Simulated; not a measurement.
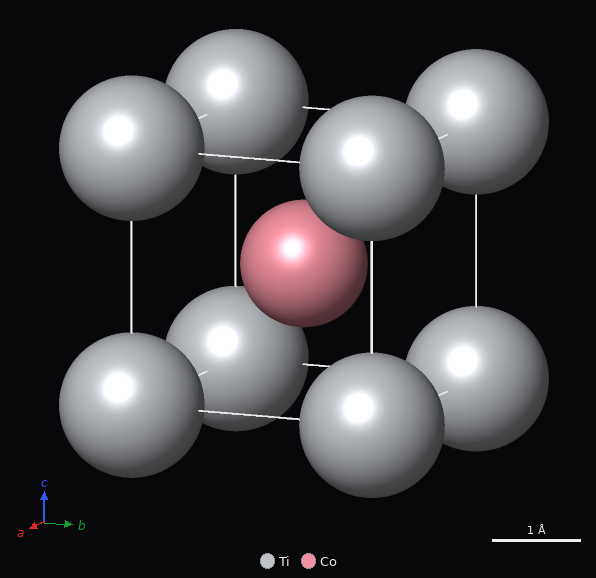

A spheres-only picture of a crystal structure, seen slightly off an axis. The lines enclose the conventional unit cell; boundary atoms appear with their images.

The lattice constants are a = 2.99 Å, b = 2.99 Å, c = 2.99 Å, α = 90.00°, β = 90.00°, γ = 90.00°.

### Determine the stoichiometry.

TiCo. The cell holds 1 Ti, 1 Co, counting shared atoms by their share.

### Space group?

Pm-3m (No. 221), with Ti on 1a and Co on 1b.

### Give the prototype.

Caesium chloride (CsCl, B2) type.

Its origin is a structure listed in the Materials Project. Earlier steps of the study may have refined or changed the cell and positions. A calculation with the program used it as input.

Time and hardware: the run behind this (2 atoms in its input) needed 8.7 s of wall time on one thread of Arm Neoverse V1, with a peak memory of 0.35 GiB. The host was shared, and the program was a development build.
